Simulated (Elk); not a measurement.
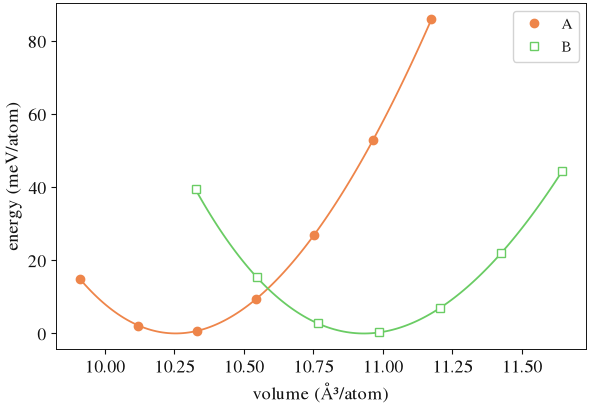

The figure compares two calculations of the energy against volume, each curve from its own zero. The first is for WC, space group Fm-3m (No. 225).

The cell holds 2 atoms.

Calculation (Elk 11.2.3 (patched build)): all-electron LAPW DFT, no spin polarisation; energies at scaled volumes of the given cell, shape and fractions fixed, counted from the fit's minimum, third-order Birch-Murnaghan fit. Level: PBEsol.

k mesh 10×10×10; occupations Fermi–Dirac; smearing width 0.05 eV; potentials APW+lo converged; program settings rgkmax 10.

In the second, W is replaced by Ta on all its sites, which gives TaC in the same structure.

**Which of A and B is the second calculation, and what did the change do?**

B. The equilibrium volume rises from 10.26 to 10.93 Å³/atom (+6.5 %) and the bulk modulus falls from 389 to 341 GPa (−12 %).

V0 and the bulk modulus come from third-order Birch–Murnaghan fits.

Run times: of two timed runs behind this (PBEsol equation of state; inputs of 2 atoms), the shorter took 5.8 min of wall time and the longer 7 min, on 2 threads of Arm Neoverse V1 or Arm Neoverse V2. Launch command: `OMP_NUM_THREADS=2 elk`. The hosts were shared with other jobs, which can slow a run.
